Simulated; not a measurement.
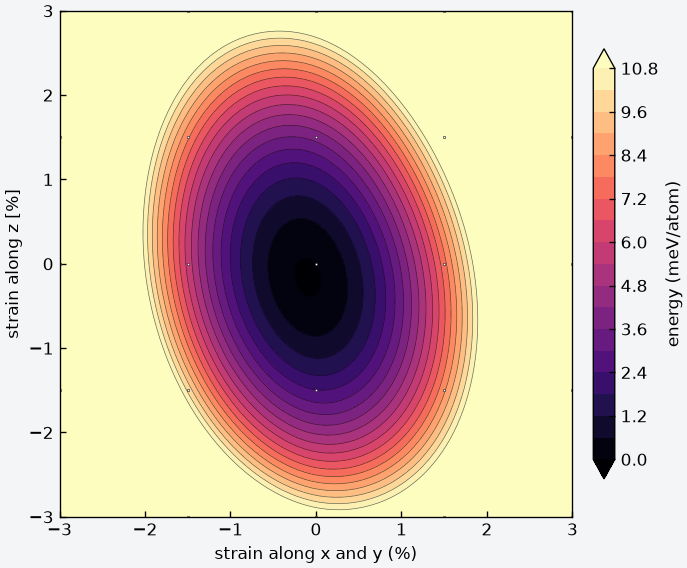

Si (I4/mmm, No. 139; 4 atoms in the cell). The cell is strained homogeneously, by one strain along x and y and another along z, with fractional coordinates fixed (x along [1 0 0], z along [0 0 1] of the conventional cell). Coordinates scanned: (1) strain along x and y; (2) strain along z. The scan uses a 5 × 5 grid. Points are written as (first, second). Energies are in meV/atom, from the lowest grid point. The reference cell is the one listed in the database, not relaxed at this level. Method: DFT PBEsol, scalar-relativistic, plane waves, PAW. Settings: cutoff 420 eV, k-mesh 10×10×10, gaussian smearing 0.03 eV, no spin polarisation.

In the figure: filled contours, dots at the grid points, one colour for all values above the top of the scale. Between grid points the surface is interpolated.

> Estimate the clamped-ion elastic constants that this map fixes.

With the cell volume of 85.0 Å³, the curvatures of the interpolated surface at its minimum give C₁₁ + C₂₂ + 2C₁₂ ≈ 450 GPa, C₃₃ ≈ 210 GPa and C₁₃ + C₂₃ ≈ 57 GPa (clamped ions, Cartesian axes of the cell). A stretch of 1 % along z with free sides (kept equal in x and y) would change the in-plane lengths by about −0.13 %.
